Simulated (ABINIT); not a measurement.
## WSi2: single-point calculation

The run: single-point calculation of WSi2 (P-1, 3 atoms in the cell). Method and program: Kohn-Sham DFT of a periodic cell, SCAN, JTH PAW PBE v2.0 (ABINIT 10.8.3).

The structure derives from an entry of the Crystallography Open Database. The run did not end well.

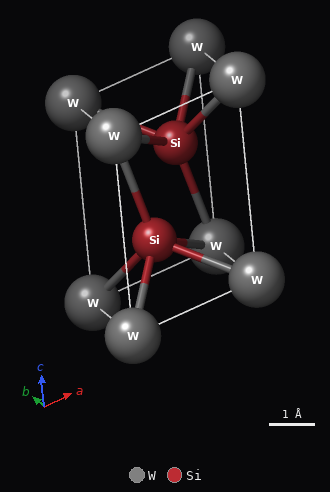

Fig. 1: The structure as given in the input (ball-and-stick view of the reduced cell, seen slightly off an axis). An atom can appear more than once, as a periodic image.

## What the run reported

- outcome: stopped at the time limit
- space group (tolerance 0.01 Å): P-1 (2)
- hardware: 1 thread of Arm Neoverse V2, 24 GiB of memory available, shared host
- wall time: 15 min
- peak memory: 0.36 GiB

## Diagnosis

The run was cut off by its time limit, so the output is incomplete.

## Input file
```
# Pseudopotentials
pp_dirpath "./"
pseudos "W.GGA_PBE-JTH.xml, Si.GGA_PBE-JTH.xml"

# Structure
acell 4.5957291306 4.616485433 4.5628303504 Angstrom
rprim
    -0.3355210797     0.3462543059     0.8760899273
     0.3545305241    -0.3304266898     0.8747149880
     0.3422371379     0.3386089075    -0.8764803188
ntypat 2
znucl 74 14
natom 3
typat 1 2 2
xred
     0.0000000000     0.0000000000     0.0000000000
     0.6653000000     0.6653000000     0.0000000000
     0.3347000000     0.3347000000     0.0000000000
chkprim 0
chksymtnons 0
tolsym 1.0e-6

# Plane-wave basis
ecut 19.0
pawecutdg 38.0

# k points
kptopt 1
ngkpt 9 9 9
nshiftk 1
shiftk 0.0 0.0 0.0

# Exchange and correlation
ixc -263267
usekden 1
pawxcdev 0

# Bands and occupations
nband 15
occopt 3
tsmear 0.00183747

# SCF cycle
nstep 100
tolvrs 1.0e-7

# Output
iomode 3
prtwf 0
prteig 0
prtebands 0
enunit 1
prtden 1
prtvha 1
prtvclmb 1
prtpot 1
```

Command:
```bash
abinit run.abi > log 2>&1
```

## Output
```
.Version 10.8.3 of ABINIT
 Symmetries : space group P-1 (#  2); Bravais aP (primitive triclinic)
================================================================================
 Values of the parameters that define the memory need of the present run
     intxc =       0    ionmov =       0      iscf =      17    lmnmax =      18
     lnmax =       6     mgfft =      36  mpssoang =       3    mqgrid =    3001
     natom =       3  nloc_mem =       2    nspden =       1   nspinor =       1
    nsppol =       1      nsym =       2    n1xccc =       1    ntypat =       2
    occopt =       3   xclevel =       2
       mpw =        1097          nfft =       46656          nkpt =         365
 PAW method is used; the additional fine FFT grid is defined by:
   mgfftf=        50    nfftf =    120000
================================================================================
================================================================================

--------------------------------------------------------------------------------
------------- Echo of variables that govern the present computation ------------
--------------------------------------------------------------------------------
 -outvars: echo values of preprocessed input variables --------
            acell      8.6846694057E+00  8.7238931326E+00  8.6224997212E+00 Bohr
              amu      1.83850000E+02  2.80855000E+01
          chkprim           0
      chksymtnons           0
             ecut      1.90000000E+01 Hartree
           enunit           1
                       outvar_i_n : Printing only first  50 k-points.
              ixc     -263267
                       outvar_i_n : Printing only first  50 k-points.
         kptrlatt        9    0    0      0    9    0      0    0    9
          kptrlen      5.33438593E+01
            natom           3
            nband          15
            ngfft          36      36      36
          ngfftdg          50      50      48
             nkpt         365
            nstep         100
             nsym           2
           ntypat           2
                       prtocc : prtvol=0, do not print more k-points.
           occopt           3
        pawecutdg      3.80000000E+01 Hartree
         pawxcdev           0
        prtebands           0
           prteig           0
          prtkden           1
           prtpot           1
         prtvclmb           1
           prtvha           1
            prtwf           0
            rprim     -3.3552107970E-01  3.4625430590E-01  8.7608992730E-01
                       3.5453052410E-01 -3.3042668980E-01  8.7471498800E-01
                       3.4223713790E-01  3.3860890750E-01 -8.7648031880E-01
          spgroup           2
           tolsym      1.00000000E-06
           tolvrs      1.00000000E-07
           tsmear      1.83747000E-03 Hartree
            typat      1  2  2
          usekden           1
           useylm           1
                       outvars : Printing only first  50 k-points.
           xangst      0.0000000000E+00  0.0000000000E+00  0.0000000000E+00
                       6.3017881402E-02  4.3830629356E-02  5.3652326793E+00
                       3.1703118751E-02  2.2050370728E-02  2.6991483207E+00
            xcart      0.0000000000E+00  0.0000000000E+00  0.0000000000E+00
                       1.1908653689E-01  8.2827885409E-02  1.0138820366E+01
                       5.9910211777E-02  4.1669161651E-02  5.1006510994E+00
             xred      0.0000000000E+00  0.0000000000E+00  0.0000000000E+00
                       6.6530000000E-01  6.6530000000E-01 -3.2343207317E-17
                       3.3470000000E-01  3.3470000000E-01 -2.3298574896E-17
            znucl       74.00000   14.00000

================================================================================

 chkinp: Checking input parameters for consistency.

================================================================================
== DATASET  1 ==================================================================

--- !DatasetInfo
iteration_state: {dtset: 1, }
dimensions: {natom: 3, nkpt: 365, mband: 15, nsppol: 1, nspinor: 1, nspden: 1, mpw: 1097, }
cutoff_energies: {ecut:  19.0, pawecutdg:  38.0, }
electrons: {nelect:   2.20000000E+01, charge:   0.00000000E+00, occopt:   3.00000000E+00, tsmear:   1.83747000E-03, }
meta: {optdriver: 0, ionmov: 0, optcell: 0, iscf: 17, paral_kgb: 0, }
...

 Real(R)+Recip(G) space primitive vectors, cartesian coordinates (Bohr,Bohr^-1):
 R(1)= -2.9138897  3.0071042  7.6085514  G(1)= -0.0018122  0.1681835  0.0642664
 R(2)=  3.0928864 -2.8826071  7.6309201  G(2)=  0.1646935 -0.0015787  0.0636975
 R(3)=  2.9509396  2.9196552 -7.5574513  G(3)=  0.1644701  0.1677266 -0.0033020
 Unit cell volume ucvol=  2.7287292E+02 bohr^3
 Angles (23,13,12)=  1.39219937E+02  1.39947805E+02  5.77940017E+01 degrees

 Coarse grid specifications (used for wave-functions):

 getcut: wavevector=  0.0000  0.0000  0.0000  ngfft=  36  36  36
         ecut(hartree)=     19.000   => boxcut(ratio)=   2.10496

 Fine grid specifications (used for densities):

 getcut: wavevector=  0.0000  0.0000  0.0000  ngfft=  50  50  48
         ecut(hartree)=     38.000   => boxcut(ratio)=   2.00756

--- Pseudopotential description ------------------------------------------------
- pspini: atom type   1  psp file is ./W.GGA_PBE-JTH.xml
 Pseudopotential format is: paw10
 basis_size (lnmax)=  6 (lmn_size= 18), orbitals=   0   0   1   1   2   2
 Spheres core radius: rc_sph= 2.41188978
 Shapefunction is BESSEL type: shapef(r,l)=aa(1,l)*jl(q(1,l)*r)+aa(2,l)*jl(q(2,l)*r)
 Radius for shape functions =  2.10354610
 Compensation charge density is not taken into account in XC energy/potential

- pspini: atom type   2  psp file is ./Si.GGA_PBE-JTH.xml
 Pseudopotential format is: paw10
 basis_size (lnmax)=  4 (lmn_size=  8), orbitals=   0   0   1   1
 Spheres core radius: rc_sph= 1.90944987
 Shapefunction is BESSEL type: shapef(r,l)=aa(1,l)*jl(q(1,l)*r)+aa(2,l)*jl(q(2,l)*r)
 Radius for shape functions =  1.60149249
 Compensation charge density is not taken into account in XC energy/potential

   1.24381609E+03                                ecore*ucvol(ha*bohr**3)
--------------------------------------------------------------------------------

================================================================================

--- !BeginCycle
iteration_state: {dtset: 1, }
solver: {iscf: 17, nstep: 100, nline: 4, wfoptalg: 10, }
tolerances: {tolvrs: 1.00E-07, }
...

     iter   Etot(hartree)      deltaE(h)  residm     nres2
 ETOT  1  -29.521879204571    -2.952E+01 1.037E+01 7.620E+00
 ETOT  2  -31.913710703866    -2.392E+00 6.271E-02 6.752E+00
 ETOT  3  -31.897030310288     1.668E-02 4.164E-02 2.076E+00
 ETOT  4  -31.893358528879     3.672E-03 9.301E-03 5.539E-01
 ETOT  5  -31.892660237568     6.983E-04 3.097E-03 1.003E-02
 ETOT  6  -31.893358898110    -6.987E-04 1.989E-03 1.457E-02
 ETOT  7  -31.893561461149    -2.026E-04 1.463E-03 3.489E-03
 ETOT  8  -31.893633143940    -7.168E-05 2.036E-03 2.157E-03
 ETOT  9  -31.893680934205    -4.779E-05 6.397E-04 2.315E-04
 ETOT 10  -31.893712778738    -3.184E-05 8.490E-04 5.999E-04
```
